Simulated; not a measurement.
**Geometry relaxation of Si₆H₂SO₁₂ (part 1 of 4)**

- system: Si₆H₂SO₁₂ (slab, 21 atoms in the cell)
- method: DFT PBE+D3(BJ), scalar-relativistic, plane waves, PAW, no spin polarisation

The structure derives from an entry of the Crystallography Open Database. The input holds or restrains some coordinates. It belongs to a series of runs on one base structure; here: 1 H2S a cell, tilted, over a top O site.

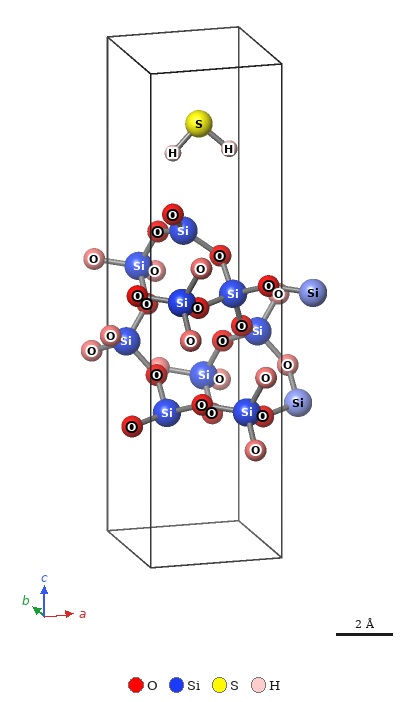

*The input geometry (ball-and-stick view of the cell of the calculation, with the vacuum cut short, seen slightly off an axis; neighbours outside the cell are drawn fainter).*

Summary

```json
{"quantity": "outcome", "value": "converged under the restraints of the input"}
{"quantity": "electrons treated", "value": "104"}
{"quantity": "free energy", "value": "−11574.9511 eV"}
{"quantity": "work function, top face", "value": "5.06 eV"}
{"quantity": "work function, bottom face", "value": "6.65 eV"}
{"quantity": "Fermi energy", "value": "−2.072 eV"}
{"quantity": "gap on the k-point mesh", "value": "0.33 eV"}
{"quantity": "final volume", "value": "718.19 Å³"}
{"quantity": "work function (upper face)", "value": "5.06 eV"}
{"quantity": "largest force (length of the vector) at the end, held atoms and coordinates included", "value": "4.308 eV/Å"}
{"quantity": "hardware", "value": "2 threads of Arm Neoverse V1, 24 GiB of memory available, shared host"}
{"quantity": "wall time", "value": "13 min (CPU time 27 min)"}
{"quantity": "peak memory", "value": "1 GiB"}
```

Notes

Warnings of the run: the exchange-correlation potential is rough where the density is thin.

Input
```yaml
crystal:
  lattice:
    - [4.9152816276, 0.0, 0.0]
    - [0.0, 5.422087407, 0.0]
    - [0.0, 0.0, 26.947951914]
  atoms:
    - { symbol: O, position: [0.726843589, 0.7797716533, 0.2968685719] }
    - { symbol: O, position: [0.9310901049, 0.2202283467, 0.3183773962] }
    - { symbol: Si, position: [0.2330595199, 0.3333333333, 0.3272186313] }
    - { symbol: Si, position: [0.7330595199, 0.0, 0.3379224559] }
    - { symbol: O, position: [0.4310901049, 0.1131049867, 0.346763691] }
    - { symbol: O, position: [0.226843589, 0.55356168, 0.3682725153] }
    - { symbol: O, position: [0.842066306, 0.8868950133, 0.3900428375] }
    - { symbol: Si, position: [0.0338809602, 0.6666666667, 0.4115516619] }
    - { symbol: O, position: [0.842066306, 0.44643832, 0.4330604862] }
    - { symbol: O, position: [0.2297444242, 0.7728716002, 0.4551359724] }
    - { symbol: O, position: [0.4339870407, 0.2133552195, 0.4750441031] }
    - { symbol: Si, position: [0.7357017953, 0.3265002229, 0.484694066] }
    - { symbol: Si, position: [0.2364091073, -0.0036148279, 0.4959117989] }
    - { symbol: O, position: [0.9351928911, 0.1092193059, 0.5038018201] }
    - { symbol: O, position: [0.7115909332, 0.5458453177, 0.5263980894] }
    - { symbol: O, position: [0.3462209714, 0.8785344551, 0.5477779474] }
    - { symbol: Si, position: [0.448428299, 0.6031635292, 0.5616589976] }
    - { symbol: O, position: [0.3070071261, 0.4178788544, 0.5953422517] }
    - { symbol: S, position: [0.5040132617, 0.4141490273, 0.717841357] }
    - { symbol: H, position: [0.3070071261, 0.4178788544, 0.6799497947] }
    - { symbol: H, position: [0.7019121626, 0.3146199559, 0.6858500575] }
basis:
  ecutwfc: 420
kpoints:
  mp_grid: { grid: [3, 3, 1] }
hamiltonian:
  xc: pbe
  dispersion: d3bj
scf:
  occupations: { method: gaussian, width: 0.05 }
output:
  forces: true
  eigenvalues: true
  write_density: true
  write_potential: true
  elf: true
  volumetric_format: npy
relax:
  adjacent_minimum: "off"
  f_tol: 0.04
  max_steps: 100
  constraints: [{ sites: [0, 1, 2, 3, 4, 5, 6, 7, 8] }]
efield:
  axis: 3
  dipole_correction: true
  ramp_width: 0.04
```

Command:
```bash
dft run input.yaml --threads 2 --pin off --max-ram 5120MiB --backend cpu --events-out ev --progress --plain --runs-dir out
```

Output
```
Engine: dft, aarch64-unknown-linux-gnu
Pseudopotentials: kind: paw
Pseudopotential: O, paw, valence charge 6, recommended cutoff 420 eV (normal), O.paw
Pseudopotential: Si, paw, valence charge 4, recommended cutoff 420 eV (normal), Si.paw
Pseudopotential: S, paw, valence charge 6, recommended cutoff 420 eV (normal), S.paw
Pseudopotential: H, paw, valence charge 1, recommended cutoff 420 eV (normal), H.paw
Functional definition: PBE
  parameter kappa = 0.804
  parameter beta = 0.06672455060314922
  exchange = pbe_x(kappa = kappa, mu = beta*pi^2/3)
  correlation = pbe_c(beta = beta)
Crystal: 21 atoms, lattice volume = 718.192 Å³
Basis set: ecut = 420 eV, 14021 PW (Γ), exchange–correlation on 72×80×384 points (8 copies of the dense FFT grid, shifted against one another)
Bands: 73, of which v1, the nominal top of the filled ones, is band 52 counted from 1 (51 counted from 0)
Symmetry: 1 space group operations
Space group: P1 (ITA 1), of the structure as read, at distance tolerance 9.0e-5 Å
k-points: 5 of 9 (time reversal used)
Non-local potential: O, projectors of the file, l = 0: 2, l = 1: 2, l = 2: 1
Non-local potential: Si, projectors of the file, l = 0: 2, l = 1: 2, l = 2: 2
Non-local potential: S, projectors of the file, l = 0: 2, l = 1: 2, l = 2: 2
Non-local potential: H, projectors of the file, l = 0: 2, l = 1: 1
PAW form: soft (Blöchl's): semilocal exchange-correlation on the pseudo side does not see the compensation charge
PAW one-centre angular grid: O, 110 points (default); XC on 64 Gauss nodes
PAW one-centre angular grid: Si, 110 points (default); XC on 64 Gauss nodes
PAW one-centre angular grid: S, 110 points (default); XC on 64 Gauss nodes
PAW one-centre angular grid: H, 110 points (default); XC on 64 Gauss nodes
Initial density: superposition of atomic densities (neutral atoms: chi_scale 0, normalization atom), corrected by the library's trained network
Initial wavefunctions: pseudopotential atomic-orbital guess
Functional: x = pbe(κ = 0.804, μ = 0.2195149727645171), c = pbe(β = 0.06672455060314922)
SCF iter   1: F=—  HF=-11572.263997 eV  |F-HF|=—  |Δ(HF+E_count)|=         —  Δρ=4.45e-3  dr2=3.78e-1  ethr=1.77e-3  p=0.303 e·Å  D=7.63e-2 V/Å  ΔV_dip=-2.06 eV  dr2_dipole=2.32e-1  V_vac-E_F(+/−)=4.75/6.81 eV  ⟨swp⟩=7.0  Hψ=1883  notcnv=0  defer=55
efield: sawtooth ramp at fractional position 0.9874 (placed from the atoms, in the widest stretch of the axis that holds none; the zero of the levels goes with the place), width 0.0400; the density the first Hamiltonian is built on has a dipole p = 0.303 e·Å; the dipole correction subtracts the counter field D = 7.63e-2 V/Å, which shifts the + side's vacuum level by -2.06 eV against the − side's; the planar-averaged density in the ramp window peaks in size at 3.0e-6 e/Å³
preconditioner: auto → Resta (q_TF=auto, 1.977 Å⁻¹)  ε∞=2.0  [insulator: Δε(μ)=0.462 eV  Ē_g=14.254 eV  σ=0.050 eV  W_gap=1.00  n_scr=104 (ndim 8)  ℏωp=14.0 eV  f_vac=0.583  D(μ)=0.00/eV (n_scr^D=0)  ε∞_Penn≈2.0  vacuum switching on, ρ_ref=1.5e-2 e/Å³]
SCF iter   2: F=—  HF=-11573.349341 eV  |F-HF|=—  |Δ(HF+E_count)|=    1.09e0  Δρ=3.39e-2  dr2=8.73e1  ethr=3.64e-4  p=-0.128 e·Å  D=-3.22e-2 V/Å  ΔV_dip=0.87 eV  dr2_dipole=5.80e1  V_vac-E_F(+/−)=6.95/6.09 eV  ⟨swp⟩=4.2  Hψ=646  notcnv=0  defer=72  recentre
SCF iter   3: F=—  HF=-11572.260548 eV  |F-HF|=—  |Δ(HF+E_count)|=    1.09e0  Δρ=4.12e-3  dr2=3.56e-1  ethr=3.64e-4  p=0.298 e·Å  D=7.50e-2 V/Å  ΔV_dip=-2.02 eV  dr2_dipole=2.27e-1  V_vac-E_F(+/−)=4.79/6.81 eV  ⟨swp⟩=3.0  Hψ=556  notcnv=0  defer=78
SCF iter   4: F=—  HF=-11572.240176 eV  |F-HF|=—  |Δ(HF+E_count)|=   2.04e-2  Δρ=3.67e-3  dr2=3.24e-1  ethr=3.42e-4  p=0.270 e·Å  D=6.80e-2 V/Å  ΔV_dip=-1.83 eV  dr2_dipole=2.08e-1  V_vac-E_F(+/−)=4.97/6.80 eV  ⟨swp⟩=1.4  Hψ=423  notcnv=0  defer=78
SCF iter   5: F=—  HF=-11572.219483 eV  |F-HF|=—  |Δ(HF+E_count)|=   2.07e-2  Δρ=3.25e-3  dr2=2.87e-1  ethr=3.11e-4  p=0.243 e·Å  D=6.11e-2 V/Å  ΔV_dip=-1.65 eV  dr2_dipole=1.92e-1  V_vac-E_F(+/−)=5.14/6.79 eV  ⟨swp⟩=1.0  Hψ=285  notcnv=0  defer=78
SCF iter   6: F=—  HF=-11572.168395 eV  |F-HF|=—  |Δ(HF+E_count)|=   5.11e-2  Δρ=2.23e-3  dr2=2.08e-1  ethr=2.76e-4  p=0.163 e·Å  D=4.10e-2 V/Å  ΔV_dip=-1.11 eV  dr2_dipole=1.43e-1  V_vac-E_F(+/−)=5.65/6.76 eV  ⟨swp⟩=2.0  Hψ=305  notcnv=0  defer=78
SCF iter   7: F=—  HF=-11572.085508 eV  |F-HF|=—  |Δ(HF+E_count)|=   8.29e-2  Δρ=7.72e-4  dr2=5.29e-3  ethr=2.00e-4  p=-0.012 e·Å  D=-2.99e-3 V/Å  ΔV_dip=0.08 eV  dr2_dipole=6.41e-4  V_vac-E_F(+/−)=6.65/6.57 eV  ⟨swp⟩=3.0  Hψ=449  notcnv=0  defer=81
SCF iter   8: F=—  HF=-11572.102070 eV  |F-HF|=—  |Δ(HF+E_count)|=   1.66e-2  Δρ=5.18e-3  dr2=2.04e0  ethr=5.08e-6  p=-0.033 e·Å  D=-8.44e-3 V/Å  ΔV_dip=0.23 eV  dr2_dipole=1.36e0  V_vac-E_F(+/−)=6.71/6.48 eV  ⟨swp⟩=2.4  Hψ=519  notcnv=0  defer=81
SCF iter   9: F=—  HF=-11572.100995 eV  |F-HF|=—  |Δ(HF+E_count)|=   1.07e-3  Δρ=1.49e-3  dr2=1.20e-1  ethr=5.08e-6  p=0.023 e·Å  D=5.83e-3 V/Å  ΔV_dip=-0.16 eV  dr2_dipole=7.88e-2  V_vac-E_F(+/−)=6.55/6.71 eV  ⟨swp⟩=2.2  Hψ=537  notcnv=0  defer=81
SCF iter  10: F=—  HF=-11572.093697 eV  |F-HF|=—  |Δ(HF+E_count)|=   7.30e-3  Δρ=1.23e-3  dr2=1.06e-1  ethr=5.08e-6  p=0.009 e·Å  D=2.31e-3 V/Å  ΔV_dip=-0.06 eV  dr2_dipole=7.00e-2  V_vac-E_F(+/−)=6.60/6.66 eV  ⟨swp⟩=1.6  Hψ=424  notcnv=0  defer=81
SCF iter  11: F=—  HF=-11572.092985 eV  |F-HF|=—  |Δ(HF+E_count)|=   7.12e-4  Δρ=1.22e-3  dr2=1.05e-1  ethr=5.08e-6  p=0.007 e·Å  D=1.86e-3 V/Å  ΔV_dip=-0.05 eV  dr2_dipole=7.06e-2  V_vac-E_F(+/−)=6.60/6.65 eV  ⟨swp⟩=1.8  Hψ=290  notcnv=0  defer=81
SCF iter  12: F=—  HF=-11572.089079 eV  |F-HF|=—  |Δ(HF+E_count)|=   3.91e-3  Δρ=1.09e-3  dr2=8.88e-2  ethr=5.08e-6  p=-0.002 e·Å  D=-4.44e-4 V/Å  ΔV_dip=0.01 eV  dr2_dipole=5.87e-2  V_vac-E_F(+/−)=6.63/6.61 eV  ⟨swp⟩=1.4  Hψ=286  notcnv=0  defer=81
SCF iter  13: F=—  HF=-11572.087707 eV  |F-HF|=—  |Δ(HF+E_count)|=   1.37e-3  Δρ=9.79e-4  dr2=7.33e-2  ethr=5.08e-6  p=-0.005 e·Å  D=-1.24e-3 V/Å  ΔV_dip=0.03 eV  dr2_dipole=4.88e-2  V_vac-E_F(+/−)=6.64/6.60 eV  ⟨swp⟩=1.0  Hψ=284  notcnv=0  defer=81
SCF iter  14: F=—  HF=-11572.085963 eV  |F-HF|=—  |Δ(HF+E_count)|=   1.74e-3  Δρ=6.73e-4  dr2=3.43e-2  ethr=5.08e-6  p=-0.010 e·Å  D=-2.53e-3 V/Å  ΔV_dip=0.07 eV  dr2_dipole=2.28e-2  V_vac-E_F(+/−)=6.65/6.58 eV  ⟨swp⟩=1.0  Hψ=284  notcnv=0  defer=81
SCF iter  15: F=—  HF=-11572.085214 eV  |F-HF|=—  |Δ(HF+E_count)|=   7.50e-4  Δρ=2.70e-4  dr2=5.04e-3  ethr=5.08e-6  p=-0.017 e·Å  D=-4.34e-3 V/Å  ΔV_dip=0.12 eV  dr2_dipole=3.42e-3  V_vac-E_F(+/−)=6.67/6.55 eV  ⟨swp⟩=1.0  Hψ=300  notcnv=0  defer=81
SCF iter  16: F=—  HF=-11572.085173 eV  |F-HF|=—  |Δ(HF+E_count)|=   4.02e-5  Δρ=1.77e-4  dr2=2.20e-3  ethr=4.85e-6  p=-0.014 e·Å  D=-3.63e-3 V/Å  ΔV_dip=0.10 eV  dr2_dipole=1.45e-3  V_vac-E_F(+/−)=6.66/6.57 eV  ⟨swp⟩=1.0  Hψ=316  notcnv=0  defer=81
SCF iter  17: F=-11572.085132 eV  HF=-11572.085133 eV  |F-HF|=1.51e-6  |Δ(HF+E_count)|=   4.02e-5  Δρ=1.32e-5  dr2=1.44e-6  ethr=3.85e-8  p=-0.016 e·Å  D=-3.91e-3 V/Å  ΔV_dip=0.11 eV  dr2_dipole=6.32e-7  V_vac-E_F(+/−)=6.67/6.56 eV  ⟨swp⟩=31.0  Hψ=4513  notcnv=0
SCF 1 converged in 17 iterations: F = -11572.085132 eV  dr2 = 1.44e-6
  greatest PAW one-centre occupation: 0.877 electrons in one spin orbital (limit 2), on the O atom at site 17 (counted from 0), in its partial waves of l = 0
relax step   1: F+E_penalty+E_count = -11572.08513160 eV  Δ(F+E_penalty+E_count) = +0.000e0 eV  max|allowed force component| = 1.385e0 eV/Å  Δτ_max = 0.0000 Å  (17 SCF iters, dr2 threshold 4.00e-5 eV, accepted)
Initial density: handed on by an earlier stage of this run
Initial wavefunctions: those handed on with the density
iter 1 solved again at ethr=1.76e-4 eV; its pass at ethr=3.10e-3 eV (dr2=1.84e-1 eV) is discarded
SCF iter   1: F=—  HF=-11572.176775 eV  |F-HF|=—  |Δ(HF+E_count)|=         —  Δρ=5.01e-3  dr2=1.87e-1  ethr=1.76e-4  p=-0.016 e·Å  D=-3.91e-3 V/Å  ΔV_dip=0.11 eV  dr2_dipole=5.45e-2  V_vac-E_F(+/−)=6.71/6.61 eV  ⟨swp⟩=2.0  Hψ=1302  notcnv=0  defer=78
efield: sawtooth ramp at fractional position 0.9874 (handed on by an earlier solve), width 0.0400; the density the first Hamiltonian is built on has a dipole p = -0.016 e·Å; the dipole correction subtracts the counter field D = -3.91e-3 V/Å, which shifts the + side's vacuum level by +0.11 eV against the − side's; the planar-averaged density in the ramp window peaks in size at 4.3e-7 e/Å³
preconditioner: auto → LDOS  [insulator: Δε(μ)=0.145 eV  Ē_g=14.764 eV  σ=0.050 eV  W_gap=0.96  n_scr=104 (ndim 8)  ℏωp=14.1 eV  f_vac=0.583  D(μ)=1.01/eV (n_scr^D=4)  ε∞_Penn≈1.9  β→1.0]
SCF iter   2: F=—  HF=-11572.167387 eV  |F-HF|=—  |Δ(HF+E_count)|=   9.39e-3  Δρ=1.74e-3  dr2=3.24e-2  ethr=1.76e-4  p=-0.012 e·Å  D=-3.02e-3 V/Å  ΔV_dip=0.08 eV  dr2_dipole=6.68e-6  V_vac-E_F(+/−)=6.65/6.56 eV  ⟨swp⟩=3.0  Hψ=551  notcnv=0  defer=78
SCF iter   3: F=—  HF=-11572.160363 eV  |F-HF|=—  |Δ(HF+E_count)|=   7.02e-3  Δρ=6.57e-4  dr2=7.05e-3  ethr=3.12e-5  p=-0.017 e·Å  D=-4.35e-3 V/Å  ΔV_dip=0.12 eV  dr2_dipole=2.13e-3  V_vac-E_F(+/−)=6.69/6.57 eV  ⟨swp⟩=2.8  Hψ=615  notcnv=0  defer=79
SCF iter   4: F=—  HF=-11572.159643 eV  |F-HF|=—  |Δ(HF+E_count)|=   7.21e-4  Δρ=3.06e-4  dr2=1.30e-3  ethr=6.78e-6  p=-0.017 e·Å  D=-4.33e-3 V/Å  ΔV_dip=0.12 eV  dr2_dipole=3.79e-4  V_vac-E_F(+/−)=6.68/6.57 eV  ⟨swp⟩=2.0  Hψ=486  notcnv=0  defer=79
SCF iter   5: F=—  HF=-11572.159653 eV  |F-HF|=—  |Δ(HF+E_count)|=   1.05e-5  Δρ=2.64e-4  dr2=5.51e-4  ethr=1.25e-6  p=-0.017 e·Å  D=-4.27e-3 V/Å  ΔV_dip=0.12 eV  dr2_dipole=3.11e-5  V_vac-E_F(+/−)=6.68/6.57 eV  ⟨swp⟩=2.0  Hψ=496  notcnv=0  defer=79
SCF iter   6: F=-11572.159595 eV  HF=-11572.159587 eV  |F-HF|=7.62e-6  |Δ(HF+E_count)|=   6.63e-5  Δρ=7.02e-5  dr2=4.81e-5  ethr=9.62e-8  p=-0.017 e·Å  D=-4.29e-3 V/Å  ΔV_dip=0.12 eV  dr2_dipole=1.82e-7  V_vac-E_F(+/−)=6.68/6.57 eV  ⟨swp⟩=23.8  Hψ=4200  notcnv=0
SCF 2 converged in 6 iterations: F = -11572.159595 eV  dr2 = 4.81e-5
relax step   2: F+E_penalty+E_count = -11572.15959468 eV  Δ(F+E_penalty+E_count) = -7.446e-2 eV  max|allowed force component| = 7.077e-1 eV/Å  Δτ_max = 0.1924 Å  (6 SCF iters, dr2 threshold 1.00e-4 eV, accepted)
[... from here on the SCF iterations and repeated set-up lines of each step are left out, up to the last step ...]
SCF 3 converged in 7 iterations: F = -11572.187434 eV  dr2 = 1.94e-5
relax step   3: F+E_penalty+E_count = -11572.18743382 eV  Δ(F+E_penalty+E_count) = -2.784e-2 eV  max|allowed force component| = 1.992e-1 eV/Å  Δτ_max = 0.1943 Å  (7 SCF iters, dr2 threshold 3.13e-5 eV, accepted)
SCF 4 converged in 8 iterations: F = -11572.203861 eV  dr2 = 1.91e-6
relax step   4: F+E_penalty+E_count = -11572.20386072 eV  Δ(F+E_penalty+E_count) = -1.643e-2 eV  max|allowed force component| = 1.389e-1 eV/Å  Δτ_max = 0.1912 Å  (8 SCF iters, dr2 threshold 3.14e-6 eV, accepted)
SCF 5 converged in 10 iterations: F = -11572.208574 eV  dr2 = 7.39e-8
relax step   5: F+E_penalty+E_count = -11572.20857409 eV  Δ(F+E_penalty+E_count) = -4.713e-3 eV  max|allowed force component| = 4.465e-1 eV/Å  Δτ_max = 0.1950 Å  (10 SCF iters, accepted)
SCF 6 converged in 7 iterations: F = -11572.222751 eV  dr2 = 9.88e-6
relax step   6: F+E_penalty+E_count = -11572.22275084 eV  Δ(F+E_penalty+E_count) = -1.418e-2 eV  max|allowed force component| = 1.863e-1 eV/Å  Δτ_max = 0.1917 Å  (7 SCF iters, dr2 threshold 9.69e-5 eV, accepted)
SCF 7 converged in 9 iterations: F = -11572.231855 eV  dr2 = 3.05e-7
relax step   7: F+E_penalty+E_count = -11572.23185486 eV  Δ(F+E_penalty+E_count) = -9.104e-3 eV  max|allowed force component| = 1.328e-1 eV/Å  Δτ_max = 0.1951 Å  (9 SCF iters, dr2 threshold 6.05e-6 eV, accepted)
SCF 8 converged in 8 iterations: F = -11572.243973 eV  dr2 = 1.19e-6
relax step   8: F+E_penalty+E_count = -11572.24397263 eV  Δ(F+E_penalty+E_count) = -1.212e-2 eV  max|allowed force component| = 1.470e-1 eV/Å  Δτ_max = 0.1964 Å  (8 SCF iters, dr2 threshold 3.07e-6 eV, accepted)
SCF 9 converged in 7 iterations: F = -11572.261388 eV  dr2 = 6.96e-6
relax step   9: F+E_penalty+E_count = -11572.26138756 eV  Δ(F+E_penalty+E_count) = -1.741e-2 eV  max|allowed force component| = 1.568e-1 eV/Å  Δτ_max = 0.1955 Å  (7 SCF iters, dr2 threshold 1.10e-5 eV, accepted)
SCF 10 converged in 7 iterations: F = -11572.287578 eV  dr2 = 1.06e-5
relax step  10: F+E_penalty+E_count = -11572.28757799 eV  Δ(F+E_penalty+E_count) = -2.619e-2 eV  max|allowed force component| = 2.204e-1 eV/Å  Δτ_max = 0.1961 Å  (7 SCF iters, dr2 threshold 2.46e-5 eV, accepted)
SCF 11 converged in 7 iterations: F = -11572.329019 eV  dr2 = 1.01e-5
relax step  11: F+E_penalty+E_count = -11572.32901877 eV  Δ(F+E_penalty+E_count) = -4.144e-2 eV  max|allowed force component| = 3.210e-1 eV/Å  Δτ_max = 0.1937 Å  (7 SCF iters, dr2 threshold 4.86e-5 eV, accepted)
SCF 12 converged in 7 iterations: F = -11572.394012 eV  dr2 = 9.74e-6
relax step  12: F+E_penalty+E_count = -11572.39401206 eV  Δ(F+E_penalty+E_count) = -6.499e-2 eV  max|allowed force component| = 4.169e-1 eV/Å  Δτ_max = 0.1980 Å  (7 SCF iters, dr2 threshold 1.00e-4 eV, accepted)
SCF 13 converged in 10 iterations: F = -11572.488642 eV  dr2 = 4.53e-6
relax step  13: F+E_penalty+E_count = -11572.48864153 eV  Δ(F+E_penalty+E_count) = -9.463e-2 eV  max|allowed force component| = 4.355e-1 eV/Å  Δτ_max = 0.1950 Å  (10 SCF iters, dr2 threshold 1.00e-4 eV, accepted)
SCF 14 converged in 7 iterations: F = -11572.614860 eV  dr2 = 2.42e-5
relax step  14: F+E_penalty+E_count = -11572.61485978 eV  Δ(F+E_penalty+E_count) = -1.262e-1 eV  max|allowed force component| = 4.578e-1 eV/Å  Δτ_max = 0.1949 Å  (7 SCF iters, dr2 threshold 1.00e-4 eV, accepted)
SCF 15 converged in 7 iterations: F = -11572.769840 eV  dr2 = 4.73e-5
relax step  15: F+E_penalty+E_count = -11572.76983983 eV  Δ(F+E_penalty+E_count) = -1.550e-1 eV  max|allowed force component| = 4.553e-1 eV/Å  Δτ_max = 0.1904 Å  (7 SCF iters, dr2 threshold 1.00e-4 eV, accepted)
SCF 16 converged in 6 iterations: F = -11572.933014 eV  dr2 = 4.29e-5
relax step  16: F+E_penalty+E_count = -11572.93301405 eV  Δ(F+E_penalty+E_count) = -1.632e-1 eV  max|allowed force component| = 4.563e-1 eV/Å  Δτ_max = 0.1965 Å  (6 SCF iters, dr2 threshold 1.00e-4 eV, accepted)
SCF 17 converged in 6 iterations: F = -11573.090212 eV  dr2 = 4.76e-5
relax step  17: F+E_penalty+E_count = -11573.09021154 eV  Δ(F+E_penalty+E_count) = -1.572e-1 eV  max|allowed force component| = 4.924e-1 eV/Å  Δτ_max = 0.1904 Å  (6 SCF iters, dr2 threshold 1.00e-4 eV, accepted)
SCF 18 converged in 7 iterations: F = -11573.248900 eV  dr2 = 1.12e-5
relax step  18: F+E_penalty+E_count = -11573.24889975 eV  Δ(F+E_penalty+E_count) = -1.587e-1 eV  max|allowed force component| = 5.619e-1 eV/Å  Δτ_max = 0.1934 Å  (7 SCF iters, dr2 threshold 1.00e-4 eV, accepted)
SCF 19 converged in 6 iterations: F = -11573.459674 eV  dr2 = 5.17e-5
relax step  19: F+E_penalty+E_count = -11573.45967450 eV  Δ(F+E_penalty+E_count) = -2.108e-1 eV  max|allowed force component| = 5.909e-1 eV/Å  Δτ_max = 0.1952 Å  (6 SCF iters, dr2 threshold 1.00e-4 eV, accepted)
SCF 20 converged in 7 iterations: F = -11573.684968 eV  dr2 = 1.86e-5
```
